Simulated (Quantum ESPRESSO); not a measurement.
System: cubic perovskite-type BaTiO3, space group Pm-3m, 5 atoms in the cell.

```
Ba Ti O
1.0
     4.00600    0.00000    0.00000
     0.00000    4.00600    0.00000
     0.00000    0.00000    4.00600
Ba Ti O
1 1 3
Direct
  0.50000 0.50000 0.50000
  0.00000 0.00000 0.00000
  0.00000 0.00000 0.50000
  0.00000 0.50000 0.00000
  0.50000 0.00000 0.00000
```

Method: LDA, GBRV 1.5 LDA, no spin polarisation, no spin-orbit coupling, 4×4×4 k mesh, 612 eV cutoff, Fermi-Dirac smearing of 0.05 eV (Quantum ESPRESSO).

What will the band structure look like? The path is Γ–X–M–Γ–R–X|M–R.

A semiconductor. The gap along this path is 1.69 eV and indirect, from the valence-band top at R to the conduction-band bottom at Γ; the smallest direct gap is 1.81 eV, at Γ. At M the top valence band lies only 0.07 eV lower. Three bands meet at the valence-band top at R: it is triply degenerate (spin aside). The top valence band spans 0.9 eV and the lowest conduction band 2.5 eV. The direct gaps are 2.52 eV at X, 1.81 eV at Γ and 4.15 eV at R.

LDA, GGA and most meta-GGA functionals understate gaps. The cell is at −8 GPa in this functional. BaTiO3 is cubic only at high temperature; at room temperature it is distorted.

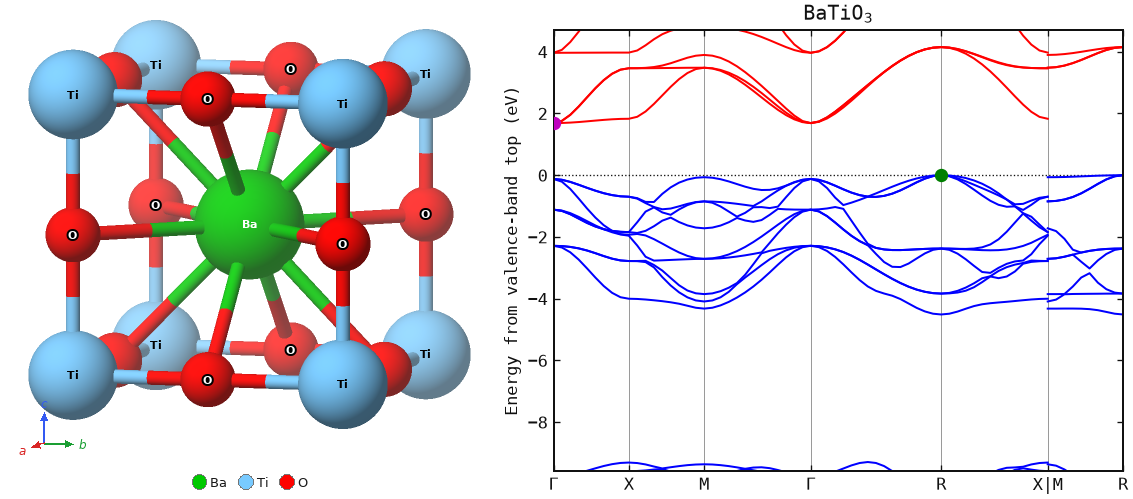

Band structure, beside the structure. Energies are counted from the top of the valence band.

The Quantum ESPRESSO run behind this (5 atoms in its input) took 5 min on one thread of Arm Neoverse V2. The host was shared, so the time is rough. The version of Quantum ESPRESSO was 7.5.
